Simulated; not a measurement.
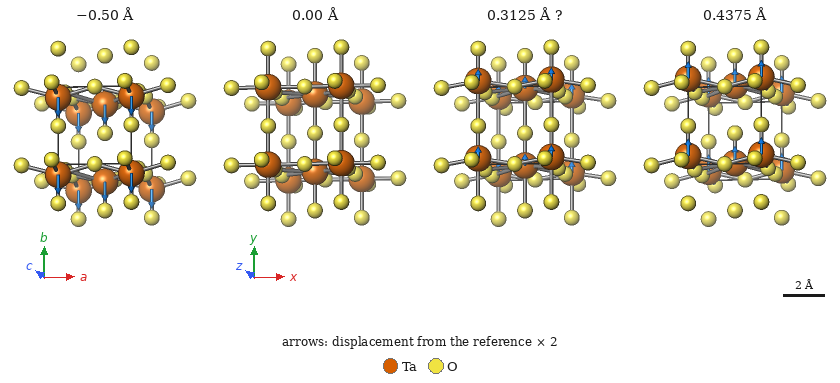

A crystal of Ta2O5 (Pmmm): the whole Ta sublattice is shifted rigidly, along Cartesian [0 1 0], all else fixed. The picture is a ball-and-stick view of the cell of the calculation, seen along the c axis, with a slight tilt. Blue arrows: displacements from the reference.

Computed with DFT r2SCAN, scalar-relativistic, plane waves, PAW. Set-up: plane-wave cutoff 500 eV; k-point mesh 8 × 8 × 4; occupations gaussian; smearing width 0.05 eV; no spin polarisation. Energies (free energies at the smearing named) are counted from the relaxed crystal.

| displacement (Å) | E − E(ref) (eV/cell) |
| --- | --- |
| −0.5000 | 9.13 |
| −0.2500 | 0.64 |
| 0.0000 | 0.00 |
| 0.0625 | 0.00 |
| 0.1250 | 0.03 |
| 0.1875 | 0.20 |
| 0.3125 | ? |
| 0.3750 | 3.07 |
| 0.4375 | 5.49 |

Q: Fill in the missing row.

A: A straight line between the two neighbours gives 2.11 eV/cell. A cubic through the four nearest rows (0.1250, 0.1875, 0.3750, 0.4375) gives, with Lagrange weights, (−0.2000)(0.03) + (0.5000)(0.20) + (1.0000)(3.07) + (−0.3000)(5.49) = 1.52 eV/cell. The calculation gives 1.53 eV/cell, so the cubic is 0.01 eV/cell too low and the straight line 0.58 eV/cell too high, as the curve bends upwards here.

The whole profile:

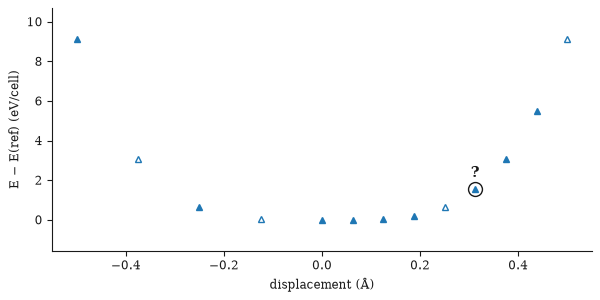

Cost: 9 of the runs behind this (r2SCAN single point; inputs of 7 atoms) needed 9.7 to 23 s of wall time each (median 18 s), on 2 threads of Intel Xeon Platinum 8488C (Sapphire Rapids) or virtual AMD Turin (Zen 5). Launch command: `dft run input.yaml --threads 2 --pin off --max-ram 5120MiB --backend cpu --events-out ev --progress --plain --runs-dir out`. The hosts were shared, and the program was a development build.
